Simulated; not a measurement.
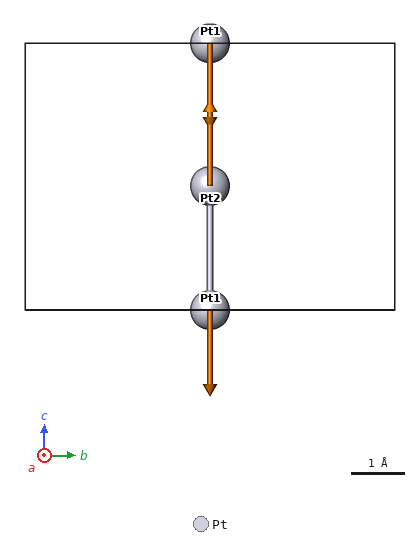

A relaxation of a wire of composition Pt. The starting structure is drawn; orange arrows show the displacements (the part carried along by the change of the cell is left out), 20 times their true length.

The picture is a ball-and-stick view of the cell of the calculation, with the vacuum cut short, seen along the a axis.

Case: dimerised chain of atoms.

These are results of DFT PBE, scalar-relativistic, plane waves, PAW, not measurements.

Input
```yaml
crystal:
  lattice:
    - [9.0, 0.0, 0.0]
    - [0.0, 9.3, 0.0]
    - [0.0, 0.0, 5.0531301048]
  atoms:
    - { symbol: Pt, position: [0.5, 0.5, 0.0], spin: 1.5 }
    - { symbol: Pt, position: [0.5, 0.5, 0.465], spin: 1.5 }
basis:
  ecutwfc: 420
kpoints:
  mp_grid: { grid: [1, 1, 13] }
hamiltonian:
  xc: pbe
scf:
  occupations: { method: gaussian, width: 0.05 }
output:
  forces: true
  stress: true
  eigenvalues: true
  populations: true
  write_density: true
  write_potential: true
  elf: true
  volumetric_format: npy
magnetization:
  spin_polarized: true
relax:
  adjacent_minimum: "off"
  f_tol: 0.01
  max_steps: 45
  cell: { fix: [a, b, alpha, beta, gamma], stress_tol: 0.03 }
```

Run as
```bash
dft run input.yaml --threads 2 --pin off --max-ram 5120MiB --backend cpu --events-out ev --progress --plain --runs-dir out
```

Q: What happened in the run?

A: The largest moves relative to the structure's centre, 0.082 Å, are those of Pt1 and Pt2. Along the periodic axis the drawn cell goes c 5.053 → 4.699 Å (−7.0 %). Some distances before and after: Pt1–Pt2 2.703 → 2.350 Å. After 3 accepted moves (4 points after the start) the energy has fallen by 0.579 eV per cell of the calculation. The largest force component goes from 2.1 to 0.0028 eV/Å. The SCF was repeated once at an unchanged geometry on a basis and grid sized afresh for the cell, which shifted the energy by 2.5 meV per cell of the calculation at most. The program noted that the starting moments weren't kept.

Limits of the set-up: the k-point mesh may be coarse for a cell with partly filled bands.

Cost: a run of the PBE cell relaxation behind this (2 atoms in its input) needed 31 s on 2 threads of Intel Xeon Platinum 8259CL (Skylake/Cascade Lake), with a peak memory of 0.7 GiB. The host was shared, so the time is rough. The program was a development build.
